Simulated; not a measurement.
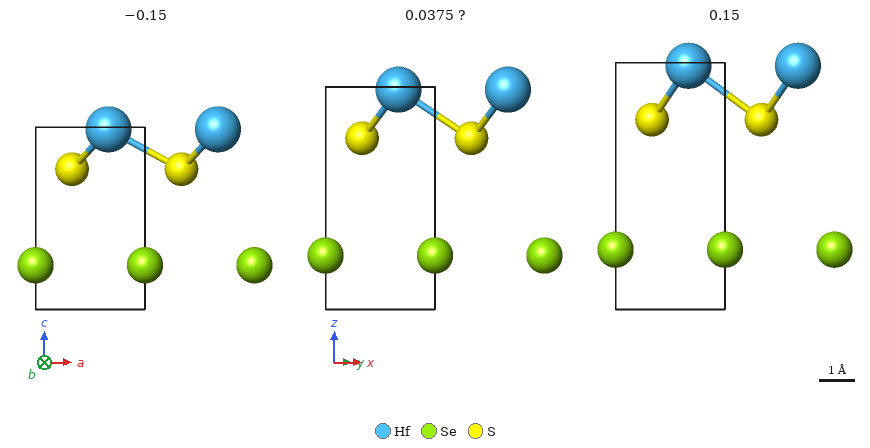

Crystalline HfSeS (P3m1): the cell is strained along z alone, with the atoms kept at their fractional coordinates. x, y and z are the Cartesian axes of the input. The picture is a ball-and-stick view of the cell of the calculation, repeated 2 × 2 × 1 with one cell outlined, seen along the b axis.

Level of theory: DFT LDA, scalar-relativistic, plane waves, PAW. Set-up: plane-wave cutoff 420 eV; k-point mesh 9 × 9 × 6; occupations gaussian; smearing width 0.05 eV; no spin polarisation. Energies (free energies at the smearing named) are counted from the cell as listed in its source, which wasn't relaxed.

```json
{"strain": "−0.1500", "E − E(ref) (meV/atom)": "145.4"}
{"strain": "−0.0750", "E − E(ref) (meV/atom)": "18.1"}
{"strain": "0.0000", "E − E(ref) (meV/atom)": "0.0"}
{"strain": "0.0375", "E − E(ref) (meV/atom)": "?"}
{"strain": "0.1125", "E − E(ref) (meV/atom)": "141.9"}
{"strain": "0.1500", "E − E(ref) (meV/atom)": "227.5"}
```

> Fill in the missing row.

A straight line between the two neighbours gives 47.3 meV/atom. A cubic through the four nearest rows (−0.0750, 0.0000, 0.1125, 0.1500) gives, with Lagrange weights, (−0.1000)(18.1) + (0.7500)(0.0) + (0.6000)(141.9) + (−0.2500)(227.5) = 26.5 meV/atom. The calculation gives 26.5 meV/atom, so the cubic is right to the digits shown and the straight line 20.8 meV/atom too high, as the curve bends upwards here.

The whole profile:

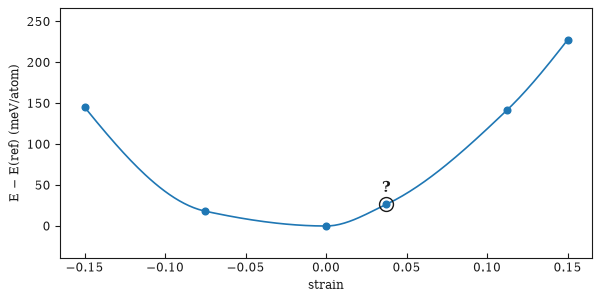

Time and hardware: 6 of the runs behind this (LDA single point; inputs of 3 atoms) needed 12 to 15 s of wall time each (median 14 s), on one thread (processor not recorded). Launch command: `dft run input.yaml --threads 1 --pin off --max-ram 1228MiB --backend cpu --events-out ev --progress --plain --runs-dir out`. The program was a development build.
